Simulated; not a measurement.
# CrCuO2: single-point calculation (part 1 of 2)

System: CrCuO2 (16 atoms in the cell).
Method: DFT, PBE, plane waves, PAW, Ueff = 3.7 eV on Cr d; Ueff = 4 eV on Cu d, spin-polarised.

The structure derives from an entry of the Crystallography Open Database. Figures and captions count atoms from 1; the log counts them from 0 in places.

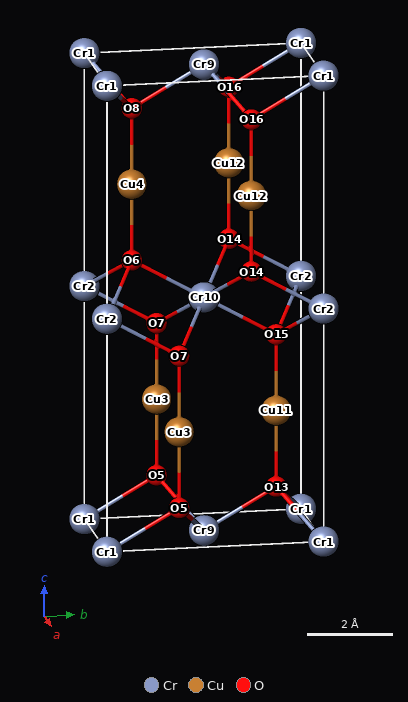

*The structure as given in the input (ball-and-stick view of the cell of the calculation, seen slightly off an axis; atoms are numbered from 1 in the order of the input).*

Near neighbours in the crystal (not all of them lie inside the picture): Cr has 6 O at 2.01 Å; Cu has 2 O at 1.87 Å; O has 3 Cr at 2.01 Å and 1 Cu at 1.87 Å.

Input file:
```yaml
crystal:
  lattice:
    - [3.0223221503, 0.0, 0.0]
    - [0.0, 5.2348155212, 0.0]
    - [0.0, 0.0, 11.4820185606]
  atoms:
    - { symbol: Cr, position: [0.0, 0.0, 0.0], spin: 4.0 }
    - { symbol: Cr, position: [0.0, 0.0, 0.5], spin: 4.0 }
    - { symbol: Cu, position: [0.0, 0.3333333333, 0.25], spin: 1.0 }
    - { symbol: Cu, position: [0.5, 0.1666666667, 0.75], spin: -1.0 }
    - { symbol: O, position: [0.0, 0.3333333333, 0.0867088909] }
    - { symbol: O, position: [0.5, 0.1666666667, 0.5867088909] }
    - { symbol: O, position: [0.0, 0.3333333333, 0.4132911091] }
    - { symbol: O, position: [0.5, 0.1666666667, 0.9132911091] }
    - { symbol: Cr, position: [0.5, 0.5, 0.0], spin: -4.0 }
    - { symbol: Cr, position: [0.5, 0.5, 0.5], spin: -4.0 }
    - { symbol: Cu, position: [0.5, 0.8333333333, 0.25], spin: -1.0 }
    - { symbol: Cu, position: [1.0, 0.6666666667, 0.75], spin: 1.0 }
    - { symbol: O, position: [0.5, 0.8333333333, 0.0867088909] }
    - { symbol: O, position: [1.0, 0.6666666667, 0.5867088909] }
    - { symbol: O, position: [0.5, 0.8333333333, 0.4132911091] }
    - { symbol: O, position: [1.0, 0.6666666667, 0.9132911091] }
basis:
  ecutwfc: 300
  ecutrho_ratio: 4
kpoints:
  mp_grid: { grid: [4, 4, 2] }
hamiltonian:
  xc: pbe
  hubbard:
    sites:
      - { species: Cr, l: d, u_eff: 3.7 }
      - { species: Cu, l: d, u_eff: 4.0 }
scf:
  occupations: { method: gaussian, width: 0.05 }
output:
  forces: true
  stress: true
  eigenvalues: true
  populations: true
  hubbard: { sites: [{ species: Cr, l: d }, { species: Cu, l: d }] }
magnetization:
  spin_polarized: true
```

Hardware: 2 threads of Intel Xeon @ 2.70GHz, 189 GiB of memory available, shared host.

Launched with:
```bash
dft run input.yaml --threads 2 --pin off --max-ram 5120MiB --backend cpu --events-out ev --progress --plain --runs-dir out
```

Output:
```
Warning: basis.ecutwfc = 300 eV is below the records' recommended 420 eV, and the density's cutoff is lower with it unless basis.ecutrho_ratio is high enough to keep the records' density cutoff: compare with a run at a higher cutoff
Warning: basis.ecutrho_ratio = 4 (ecutrho = 1200 eV) is below the records' recommended 1680 eV
Cr: projections on atomic orbitals take those of the free atom [Ne] 3s2 3p6 3d5 4s1, of charge +0.00 (hamiltonian.pseudopotentials.projection_atoms); the dataset's partial waves leave at most 7.0e-7 of an orbital's norm unspanned inside its sphere
Cu: projections on atomic orbitals take those of the free atom [Ne] 3s2 3p6 3d10 4s1, of charge +0.00 (hamiltonian.pseudopotentials.projection_atoms); the dataset's partial waves leave at most 2.0e-6 of an orbital's norm unspanned inside its sphere
O: projections on atomic orbitals take those of the free atom [He] 2s2 2p4, of charge +0.00 (hamiltonian.pseudopotentials.projection_atoms); the dataset's partial waves leave at most 1.9e-8 of an orbital's norm unspanned inside its sphere
Engine: dft, x86_64-unknown-linux-gnu
Pseudopotentials: kind: paw
Pseudopotential: Cr, paw, valence charge 14, recommended cutoff 420 eV (normal), Cr.paw
Pseudopotential: Cu, paw, valence charge 19, recommended cutoff 420 eV (normal), Cu.paw
Pseudopotential: O, paw, valence charge 6, recommended cutoff 420 eV (normal), O.paw
Functional definition: PBE
  parameter kappa = 0.804
  parameter beta = 0.06672455060314922
  exchange = pbe_x(kappa = kappa, mu = beta*pi^2/3)
  correlation = pbe_c(beta = beta)
Crystal: 16 atoms, lattice volume = 181.660 Å³
Basis set: ecut = 300 eV, 2175 PW (Γ), exchange–correlation on 36×60×144 points (8 copies of the dense FFT grid, shifted against one another)
Bands: 120, of which v1, the nominal top of the filled ones, is band 90 counted from 1 (89 counted from 0)
Symmetry: 8 space group operations
Space group: Pmma (ITA 51), of the structure as read, at distance tolerance 5.7e-5 Å
Magnetic group: BNS 51.301 (UNI 399), of the structure as read, at distance tolerance 5.7e-5 Å
k-points: 18 of 32
Non-local potential: Cr, projectors of the file, l = 0: 3, l = 1: 2, l = 2: 3, l = 3: 1
Non-local potential: Cu, projectors of the file, l = 0: 3, l = 1: 2, l = 2: 3, l = 3: 1
Non-local potential: O, projectors of the file, l = 0: 2, l = 1: 2, l = 2: 1
PAW form: soft (Blöchl's): semilocal exchange-correlation on the pseudo side does not see the compensation charge
PAW one-centre angular grid: Cr, 590 points (default); XC on 64 Gauss nodes
PAW one-centre angular grid: Cu, 590 points (default); XC on 64 Gauss nodes
PAW one-centre angular grid: O, 110 points (default); XC on 64 Gauss nodes
Initial density: superposition of atomic densities (chi_scale 0.1, normalization cell, long waves kept (reshape's long-wave potential 0.33 eV rms))
Starting moments: Σ|m| = 20 μB on 8 of 16 sites
Starting magnetic order: antiferromagnet; a translation exchanges its spin sublattices: spin-degenerate at every k-point
Initial wavefunctions: pseudopotential atomic-orbital guess
Functional: x = pbe(κ = 0.804, μ = 0.2195149727645171), c = pbe(β = 0.06672455060314922)
SCF iter   1: F=—  HF=-44530.537301 eV  |F-HF|=—  |Δ(HF+E_count)|=         —  Δρ=9.16e-2 (↑9.16e-2 ↓9.16e-2)  dr2=6.61e0  dr2_m=1.20e1  M=0.000 μB ∫|m|=14.698 μB  β_m=0.30  ethr=3.10e-3  ⟨swp⟩=4.0  Hψ=6469  notcnv=0  defer=101
preconditioner: auto → Resta (q_TF=auto, 2.724 Å⁻¹)  ε∞=6.8  [insulator: Δε(μ)=0.643 eV  Ē_g=12.305 eV  σ=0.050 eV  W_gap=1.00  n_scr=70 (ndim 8)  ℏωp=29.7 eV  f_vac=0.001  D(μ)=0.00/eV (n_scr^D=0)  ε∞_Penn≈6.8]
spin=Collinear: Resta preconditioning applied to the charge; magnetization (m = ρ↑ − ρ↓) channel mixes plain (no charge-response kernel on spin).
SCF iter   2: F=—  HF=-44533.575370 eV  |F-HF|=—  |Δ(HF+E_count)|=    3.04e0  Δρ=6.46e-2 (↑6.46e-2 ↓6.46e-2)  dr2=2.36e0  dr2_m=6.20e0  M=0.000 μB ∫|m|=14.456 μB  β_m=0.30  ethr=3.10e-3  ⟨swp⟩=2.0  Hψ=2672  notcnv=0  defer=410
SCF iter   3: F=—  HF=-44535.392260 eV  |F-HF|=—  |Δ(HF+E_count)|=    1.82e0  Δρ=4.48e-2 (↑4.48e-2 ↓4.48e-2)  dr2=5.39e-1  dr2_m=3.13e0  M=0.000 μB ∫|m|=14.324 μB  β_m=0.30  ethr=1.31e-3  ⟨swp⟩=2.0  Hψ=2606  notcnv=0  defer=418
SCF iter   4: F=—  HF=-44536.450761 eV  |F-HF|=—  |Δ(HF+E_count)|=    1.06e0  Δρ=3.21e-2 (↑3.21e-2 ↓3.21e-2)  dr2=8.53e-2  dr2_m=1.69e0  M=0.000 μB ∫|m|=14.117 μB  β_m=0.30  ethr=2.99e-4  ⟨swp⟩=2.7  Hψ=2838  notcnv=0  defer=420
SCF iter   5: F=—  HF=-44537.054946 eV  |F-HF|=—  |Δ(HF+E_count)|=   6.04e-1  Δρ=2.46e-2 (↑2.46e-2 ↓2.46e-2)  dr2=2.64e-2  dr2_m=9.98e-1  M=0.000 μB ∫|m|=13.857 μB  β_m=0.30  ethr=4.74e-5  ⟨swp⟩=2.1  Hψ=4055  notcnv=0  defer=433
SCF iter   6: F=—  HF=-44537.409183 eV  |F-HF|=—  |Δ(HF+E_count)|=   3.54e-1  Δρ=1.89e-2 (↑1.89e-2 ↓1.89e-2)  dr2=1.19e-2  dr2_m=5.90e-1  M=0.000 μB ∫|m|=13.653 μB  β_m=0.30  ethr=1.47e-5  ⟨swp⟩=2.0  Hψ=3421  notcnv=0  defer=433
SCF iter   7: F=—  HF=-44537.617768 eV  |F-HF|=—  |Δ(HF+E_count)|=   2.09e-1  Δρ=1.42e-2 (↑1.42e-2 ↓1.42e-2)  dr2=1.25e-2  dr2_m=3.30e-1  M=0.000 μB ∫|m|=13.519 μB  β_m=0.30  ethr=6.60e-6  ⟨swp⟩=2.5  Hψ=3399  notcnv=0  defer=433
Mixer restart at iter 7: flushing history
spin-set hold released at iteration 7 (site moments contracting): the magnetisation degrees of freedom join the quasi-Newton model from the next iteration; the mixer history was flushed
SCF iter   8: F=—  HF=-44537.734859 eV  |F-HF|=—  |Δ(HF+E_count)|=   1.17e-1  Δρ=1.13e-2 (↑1.13e-2 ↓1.13e-2)  dr2=3.38e-3  dr2_m=2.12e-1  M=0.000 μB ∫|m|=13.356 μB  β_m=0.65  ethr=6.60e-6  ⟨swp⟩=2.1  Hψ=3499  notcnv=0  defer=427
SCF iter   9: F=—  HF=-44537.944911 eV  |F-HF|=—  |Δ(HF+E_count)|=   2.10e-1  Δρ=4.44e-3 (↑4.44e-3 ↓4.44e-3)  dr2=1.04e-1  dr2_m=2.17e-3  M=0.000 μB ∫|m|=12.910 μB  β_m=0.55  ethr=1.88e-6  ⟨swp⟩=3.7  Hψ=4789  notcnv=0  defer=428
SCF iter  10: F=—  HF=-44537.927403 eV  |F-HF|=—  |Δ(HF+E_count)|=   1.75e-2  Δρ=1.09e-3 (↑1.09e-3 ↓1.09e-3)  dr2=1.33e-3  dr2_m=1.63e-3  M=0.000 μB ∫|m|=12.801 μB  β_m=0.71  ethr=1.88e-6  ⟨swp⟩=2.3  Hψ=4246  notcnv=0  defer=425
SCF iter  11: F=—  HF=-44537.929786 eV  |F-HF|=—  |Δ(HF+E_count)|=   2.38e-3  Δρ=1.01e-3 (↑1.01e-3 ↓1.01e-3)  dr2=3.39e-3  dr2_m=2.60e-4  M=0.000 μB ∫|m|=12.759 μB  β_m=0.57  ethr=7.41e-7  ⟨swp⟩=2.0  Hψ=3357  notcnv=0  defer=425
SCF iter  12: F=—  HF=-44537.929108 eV  |F-HF|=—  |Δ(HF+E_count)|=   6.78e-4  Δρ=1.75e-4 (↑1.75e-4 ↓1.75e-4)  dr2=1.19e-5  dr2_m=4.77e-5  M=0.000 μB ∫|m|=12.742 μB  β_m=0.70  ethr=7.41e-7  ⟨swp⟩=2.0  Hψ=3354  notcnv=0  defer=425
SCF iter  13: F=—  HF=-44537.929159 eV  |F-HF|=—  |Δ(HF+E_count)|=   5.11e-5  Δρ=5.04e-5 (↑5.04e-5 ↓5.04e-5)  dr2=1.03e-5  dr2_m=1.97e-6  M=0.000 μB ∫|m|=12.730 μB  β_m=0.85  ethr=6.59e-9  ⟨swp⟩=2.3  Hψ=3423  notcnv=0  defer=425
SCF iter  14: F=—  HF=-44537.929159 eV  |F-HF|=—  |Δ(HF+E_count)|=   2.70e-7  Δρ=1.47e-5 (↑1.47e-5 ↓1.47e-5)  dr2=1.06e-6  dr2_m=8.12e-8  M=0.000 μB ∫|m|=12.728 μB  β_m=0.93  ethr=5.72e-9  ⟨swp⟩=2.0  Hψ=2637  notcnv=0  defer=425
SCF iter  15: F=—  HF=-44537.929159 eV  |F-HF|=—  |Δ(HF+E_count)|=   2.68e-8  Δρ=7.12e-6 (↑7.12e-6 ↓7.12e-6)  dr2=2.42e-7  dr2_m=9.22e-9  M=0.000 μB ∫|m|=12.728 μB  β_m=0.95  ethr=5.90e-10  ⟨swp⟩=2.0  Hψ=2632  notcnv=0  defer=425
SCF iter  16: F=-44537.929159 eV  HF=-44537.929159 eV  |F-HF|=6.90e-9  |Δ(HF+E_count)|=   3.41e-8  Δρ=1.40e-6 (↑1.40e-6 ↓1.40e-6)  dr2=1.15e-8  dr2_m=5.62e-10  M=0.000 μB ∫|m|=12.728 μB  ethr=5.56e-11  ⟨swp⟩=9.1  Hψ=8947  notcnv=0
SCF 1 converged in 16 iterations: F = -44537.929159 eV  dr2 = 1.15e-8
  greatest PAW one-centre occupation: 1.000 electrons in one spin orbital (limit 2), on the Cu atom at site 11 (counted from 0), in its partial waves of l = 0
```

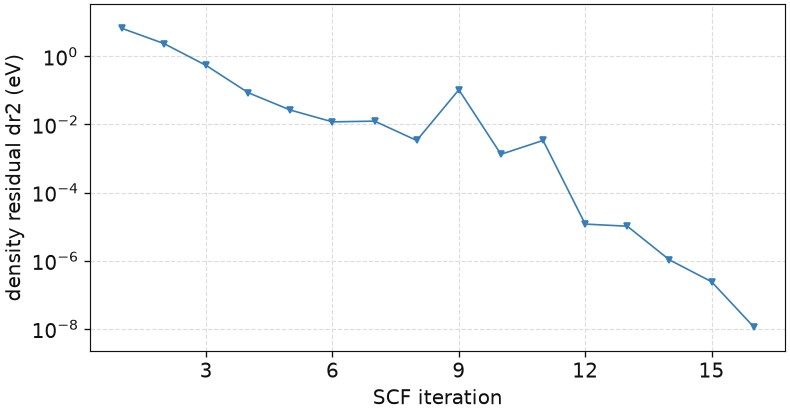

*Convergence of the self-consistent field: density residual dr2 against the SCF iteration.*

The residual falls unevenly and jumps up by a factor of two or more 2 times on the way down.

```
WARN: an SCF from ferrimagnetic starting moments (-4.00, -4.00, 1.00, -1.00, 0.00, 0.00, 0.00, 0.00, -4.00, -4.00, -1.00, 1.00, 0.00, 0.00, 0.00, 0.00 Bohr magnetons, atom by atom) was not made, by what the run has read of turns of its moments that order reads lower: the deck asks for what bars it, or types moments that do (magnetization.spin_polarized, in the input reference, names some of the keys), or the run goes by scf.lower_state_search: light, the default, which as a rule tries one only behind a close that has lost an order of both signs, or on which an open d or half-filled 4f shell of a PAW file has lost a moment that was set nearer to Hund's than to what is left; or, under a Hubbard U, one that names an f shell that the input leaves bare beside given moments, or a larger moment for a shell of low spin that is given one. standard, with a start from the atoms, tries one behind each close (in a relaxation, ahead of its steps or at their end). To set out from that order, type those moments (crystal.atoms[].spin; where shells were raised to Hund's moment, beside crystal.symmetry.detect: false) under scf.lower_state_search: light. The bands of the close that named these starting moments, or of the one ahead of a search that led to it (under cold or Methfessel-Paxton smearing those of the Gaussian ahead of it) read a cost of -74.18 meV for the turn to them, carried on from a small turn (-74.18 by the pairs of d shells alone)
SCF converged after 16 iterations
Magnetization: 0.0000 μB (90.0000 up, 90.0000 down)
Absolute magnetization: 12.7591 μB (∫|ρ↑−ρ↓|, with the PAW one-centre terms)
Spin contamination: 6.0970 ħ² per cell (⟨S²⟩ above its minimum at these occupations)
Per-site moments (μB) at R_I (Å): [(2.49616718845998, 0.8287058271866211), (2.496167188459979, 0.8287058271866211), (0.008778110066772241, 0.7734010125052033), (-0.008778110066772059, 0.773401012505203), (0.015060011217188375, 0.7734010125052033), (-0.015060011217188585, 0.7734010125052037), (0.015060011217188161, 0.7734010125052033), (-0.015060011217188125, 0.773401012505203), (-2.49616718845998, 0.8287058271866213), (-2.496167188459979, 0.8287058271866213), (-0.008778110066772198, 0.7734010125052033), (0.008778110066772095, 0.773401012505203), (-0.015060011217188304, 0.7734010125052033), (0.01506001121718824, 0.7734010125052037), (-0.015060011217188035, 0.7734010125052033), (0.015060011217187858, 0.773401012505203)]
Free energy (F): -44537.929159 eV
Harris-Foulkes:  -44537.929159 eV  (|F-HF|=6.90e-9)
Internal energy: -44537.929159 eV  (E = F + TS)
E sigma→0 (E₀):  -44537.929159 eV
Fermi energy:    11.146607 eV
--- Per-component energies (eV) ---
  E_band       = -2865.364789
  E_kinetic    = 3984.644170
  E_local      = -28147.670486  (includes V_loc(G=0)·N_el)
  E_nonlocal   = 2343.088320
  E_hartree    = 12086.719792
  E_xc         = -1498.670061
  E_vxc        = -1916.085200  (∫ρ·V_xc dr)
  E_hubbard    = 9.558669  (on-site DFT+U / exact-exchange correction)
  E_vhub       = -90.759163  (the Hubbard potential's part of the band-sum identity)
  E_paw        = -12777.935168  (= ΣΔE_a)
  E_vpaw       = -3212.102535  (= ΣTr[D̂ρ^β])
  E_aug_tail   = 0.085088  (compensation charges beyond the density's cutoff)
  E_ewald      = -20537.749482
  E_smearing   = -0.000000  (= −TS)
  E_closure    = -0.000000  (closes the sum)
  Σ components = -44537.929159   (vs F -44537.929159, Δ=0.00e0)
--- Forces (eV/Å), atoms counted from 1 ---
  atom   1  Cr    -0.00000000     0.00000000    -0.00000000
  atom   2  Cr     0.00000000     0.00000000     0.00000000
  atom   3  Cu    -0.00000000     0.00848413    -0.00000000
  atom   4  Cu     0.00000000    -0.00848413     0.00000000
  atom   5  O     -0.00000000     0.04578514     0.06403531
  atom   6  O     -0.00000000    -0.04578514     0.06403531
  atom   7  O      0.00000000     0.04578514    -0.06403531
  atom   8  O      0.00000000    -0.04578514    -0.06403531
  atom   9  Cr     0.00000000     0.00000000     0.00000000
  atom  10  Cr     0.00000000     0.00000000     0.00000000
  atom  11  Cu    -0.00000000     0.00848413    -0.00000000
  atom  12  Cu     0.00000000    -0.00848413     0.00000000
  atom  13  O     -0.00000000     0.04578514     0.06403531
  atom  14  O     -0.00000000    -0.04578514     0.06403531
  atom  15  O      0.00000000     0.04578514    -0.06403531
  atom  16  O      0.00000000    -0.04578514    -0.06403531
  max |Σ_I F_I| component: 4.16e-17 eV/Å
--- Stress (GPa, compression-positive) ---
        0.293468       0.000000      -0.000000
        0.000000      -0.852350       0.000000
       -0.000000       0.000000       0.823899
  P = ⅓ Tr σ = 0.0883 GPa (0.883 kbar)
--- Band table (eV; the first three rows and the last of 36) ---
```

Timing: the run behind this (16 atoms in its input) took 31 s of wall time on 2 threads of Intel Xeon at 2.7 GHz. The machine was shared, and the program was a development build.
